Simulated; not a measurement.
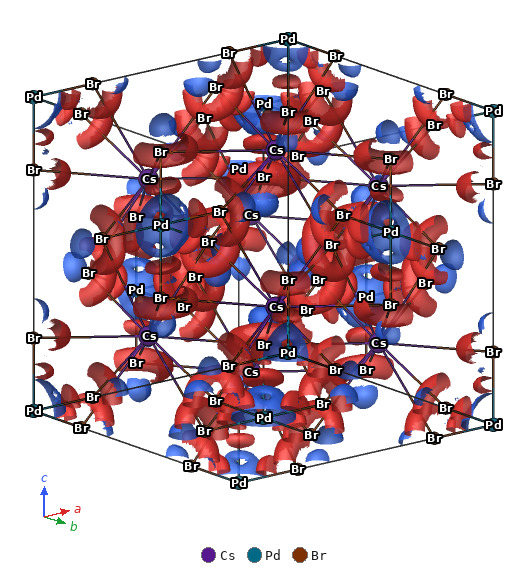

*Cs$_{2}$PdBr$_{6}$. Deformation density (self-consistent density less superposed neutral spherical atoms): red surfaces at +0.03 and blue ones at −0.03 e/Å³, in the conventional cell seen at an oblique angle (the regions close to the nuclei are left out). Cores are masked to 1.0 Å (Cs), 0.9 Å (Pd) and 0.8 Å (Br).*

Space group Fm-3m. The cell comes from a database of computed structures, not from a measurement.

All numbers below come from DFT PBE, scalar-relativistic, plane waves, PAW.

In a PAW calculation such maps are meaningful between the atoms, not at the nuclei.

Question: Read the map: where is density gained and where lost?

Answer: Br–Pd (2.50 Å): Δρ is +0.07 e/Å³ at the midpoint, where it peaks: covalent bond charge. Over the whole cell, outside the masked cores, the largest gain, 0.08 e/Å³, lies 1.2 Å from a bromine nucleus and 1.3 Å from a palladium one, and the largest loss lies at the edge of the masked core of Pd. In all about 0.20 e an atom is rearranged against the free atoms. Bader charges: Cs +0.84, Pd +0.63 and Br −0.39 e.

The run took 65 s on 1 thread of Arm Neoverse V2, with other jobs on the host, peak memory 0.59 GiB.
